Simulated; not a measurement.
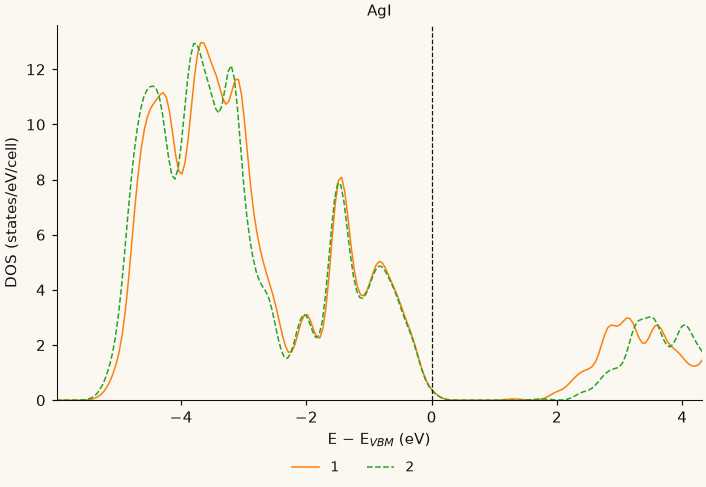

Total densities of states of AgI, space group P4/nmm (No. 129), 4 atoms in the cell, epitaxial (xy) strain −2.7%, by two methods on the same cell. The curves are built from the levels of the k mesh with Gaussians 0.3 eV wide, which also blur the band edges. Each is counted from its own valence-band top.

### Which curve is which? The methods: r2SCAN, PBE.

1 is PBE; 2 is r2SCAN. PBE gives a gap of 1.31 eV and r2SCAN gives a gap of 1.75 eV.

Settings. PBE: DFT, PBE, plane waves, PAW, no spin polarisation, 6×6×4 k mesh, 420 eV cutoff, Fermi-Dirac smearing of 0.02 eV. r2SCAN: DFT, r2SCAN, plane waves, PAW, no spin polarisation, 6×6×4 k mesh, 500 eV cutoff.

Spin-orbit coupling is left out, which matters for I.

Wall-clock times with 4 atoms in the input: PBE single point, 2.7 s; r2SCAN single point, 6.2 s. They ran on 4 threads of Arm Neoverse V1. This isn't a like-for-like benchmark. The hosts were shared, so the times are rough. The program was a development build.
